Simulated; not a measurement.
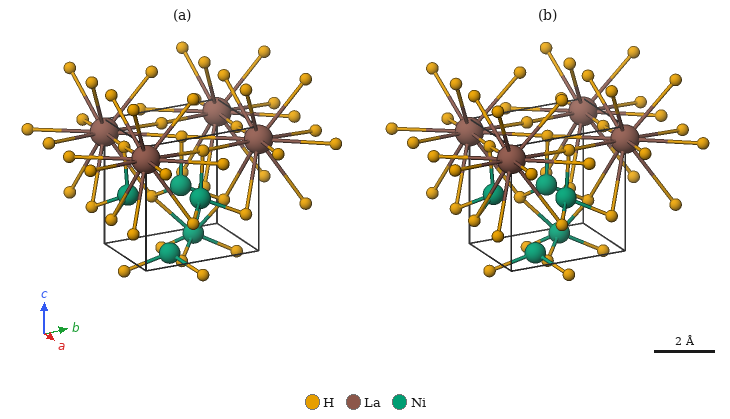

The structure of a crystal of LaNi5H6 (set up in P3m1) before (left) and after (right) a relaxation, at one scale.

The picture is a ball-and-stick view of the cell of the calculation, seen slightly off an axis.

These are results of an electronic-structure code, DFT PBE, scalar-relativistic, plane waves, PAW, not measurements. Settings: plane-wave cutoff 420 eV; k-point mesh 9 × 9 × 8; occupations gaussian; smearing width 0.05 eV; no spin polarisation; cell and atoms relaxed; force threshold 0.005 eV/Å; at most 80 steps.

**What changed between the two?**

The largest moves relative to the cell, 0.11 Å, are those of H atoms. Largest moves by element: H 0.11 Å, Ni 0.02 Å. La stays in place. The volume changes by +2.2 %, with a = b 5.319 → 5.371 Å (+1.0 %), c 4.215 → 4.225 Å (+0.2 %). Some distances before and after: H–La 2.782 → 2.891 Å, H–Ni 1.950 → 1.855 Å, H–La 2.551 → 2.596 Å, La–Ni 3.112 → 3.144 Å. Bond angles that change, for instance: H–Ni–H 98.3° → 90.1°, Ni–H–Ni 87.6° → 91.9°, La–H–La 104.4° → 100.6°. The space group stays P3m1 (No. 156). Over 6 accepted moves (7 points after the start) the energy falls by 3.2 meV per atom. The largest force component goes from 0.13 to 0.00059 eV/Å. Pressure: 2.27 GPa at the start and 0.01 GPa at the end. At 1 point the geometry stayed and the basis and grid were re-selected for the new cell (energy shift of 0.2 meV per atom at most each time). Cost: 98 s on 8 threads of Arm Neoverse V1, on a shared host, peak memory 0.91 GiB.

Limits of the set-up: an element that often carries a moment was run without spin polarisation.
